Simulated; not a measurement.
Take the following structure.

```xyz
10
Lattice="3.0556 0.0000 0.0000 0.0000 9.0742 0.0000 0.0000 0.0000 3.5405" Properties=species:S:1:pos:R:3 pbc="T T T"
Al    0.0000    7.1033    0.8419
Al    0.0000    1.9709    0.8419
Al    1.5278    4.5371    1.7316
Al    1.5278    0.0000    2.6221
O     1.5278    2.8984    0.8848
O     1.5278    0.0000    0.8525
O     0.0000    4.5371    2.5291
O     1.5278    6.1758    0.8848
O     0.0000    7.7863    2.6254
O     0.0000    1.2879    2.6254
```

What crystal do these data define?

Answer. The solid is Al$_{2}$O$_{3}$. The structure has Pmm2 (No. 25) symmetry and a primitive orthorhombic lattice. The cell has 10 atoms, namely 4 Al, 6 O. Al takes three kinds of site: 2g with four O at 1.79 to 1.91 Å; 1d with four O in a distorted tetrahedral arrangement at 1.72 to 1.84 Å; 1c with six O in a distorted octahedral arrangement at 1.77 to 2.00 Å. The bonds build a three-dimensional framework.

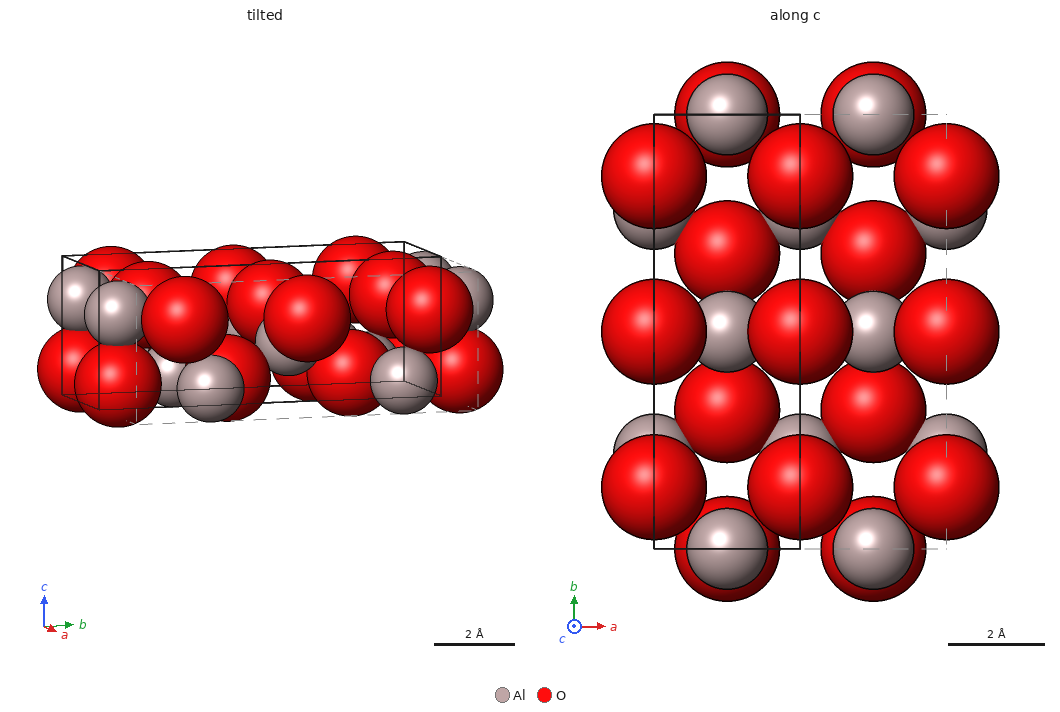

View slightly off an axis and along the c axis, drawn as a space-filling model. Shown are 2×1×1 repeats of the conventional unit cell, one of them outlined in solid lines. Colours: aluminium light grey, oxygen red.

Source of the structure: a structure as deposited in the Crystallography Open Database. The geometry comes from a coarse first relaxation with DFT PBE, scalar-relativistic, plane waves, PAW.

Run time: the PBE cell relaxation behind this (10 atoms in its input) needed 14 min (wall time) on one thread of Intel Xeon at 2.5 GHz (Skylake/Cascade Lake), with a peak memory of 0.48 GiB. Launch command: `dft run input.yaml --threads 1 --pin off --max-ram 2560MiB --backend cpu --events-out ev --progress --plain --runs-dir out`. The host was shared with other jobs. The program was a development build.
